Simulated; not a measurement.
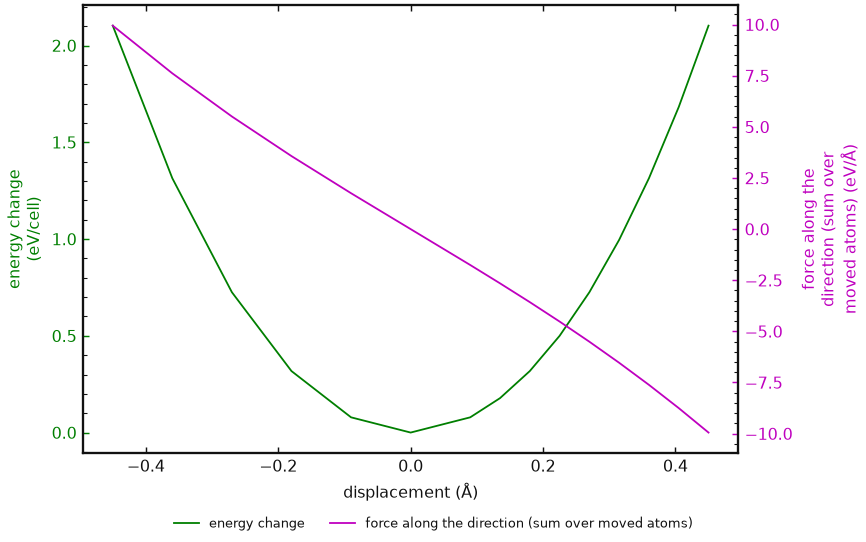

The picture above shows the energy change and force along the direction (sum over moved atoms) against displacement for SiC, space group P6_3mc (No. 186).

The given structure:
```
CELL_PARAMETERS angstrom
3.09412 0.00000 0.00000
-1.54706 2.67959 0.00000
0.00000 0.00000 10.12934
ATOMIC_POSITIONS crystal
Si 0.66667 0.33333 0.93784
Si 0.33333 0.66667 0.43784
Si 0.00000 0.00000 0.68790
Si 0.00000 0.00000 0.18790
C 0.66667 0.33333 0.74981
C 0.33333 0.66667 0.24981
C 0.00000 0.00000 0.50045
C 0.00000 0.00000 0.00045
```

Method: one atom of a crystal moved along a line, all else fixed, by plane-wave density functional theory with PAW datasets, free energies less that of the undisturbed cell; scalar-relativistic. Level: PBE, no spin polarisation.

wave cutoff 420 eV; k mesh 12×12×4; occupations Gaussian; smearing width 0.05 eV; k shift (0, 0, 0) (mesh steps); start relaxed; moved atom 3; direction (−0.5, −0.866, 0) (Cartesian unit vector).

The points at displacement −0.36, −0.18, 0.09, 0.27 and 0.45 follow from computed ones by symmetry.

Question: Is the starting structure at a minimum along this coordinate?

Answer: Yes: the energy rises on both sides of the starting structure, which is therefore a minimum along this path.

Question: What does the force along the direction (sum over moved atoms) do across the range?

Answer: It falls from 9.9 eV/Å at displacement −0.450 Å to −9.9 eV/Å at 0.450 Å, and changes sign near 0.000 Å.

Question: What does the calculation give for the harmonic force constant k (E = k x²/2 near the start)?

Answer: 19.4 eV/Å².

Time and hardware: 10 of the runs behind this (PBE single point; inputs of 8 atoms) took 3.1 to 12 s of wall time each (median 11 s), on 2 threads of Intel Xeon 6975P-C (Granite Rapids). Launch command: `dft run input.yaml --threads 2 --pin off --max-ram 5120MiB --backend cpu --events-out ev --progress --plain --runs-dir out`. The hosts were shared, and the program was a development build.
